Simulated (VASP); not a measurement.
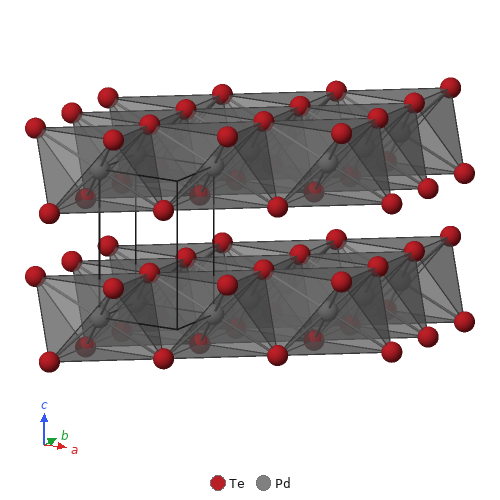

Polyhedra are drawn about Pd (bonds: Pd–Te below 3.1 Å); other atoms are plain spheres.

The compound is Te₂Pd (space group P-3m1, No. 164), taken as the geometry relaxed with VASP Kohn-Sham DFT of a periodic cell, RPBE, VASP PAW PBE potentials, recommended in VASP.

Sharing among the drawn polyhedra:

| site | polyhedron | corner-sharing neighbours | edge-sharing | face-sharing | bond (Å) |
| --- | --- | --- | --- | --- | --- |
| Pd | PdTe6 octahedron | 0 | 6 | 0 | 2.75 |

They form layers of edge-sharing octahedra parallel to (001).

The RPBE cell relaxation behind this (3 atoms in its input) took 2.2 min of wall time on one MPI rank of Intel Xeon Platinum 8488C (Sapphire Rapids). The host was shared with other jobs, which can slow a run.
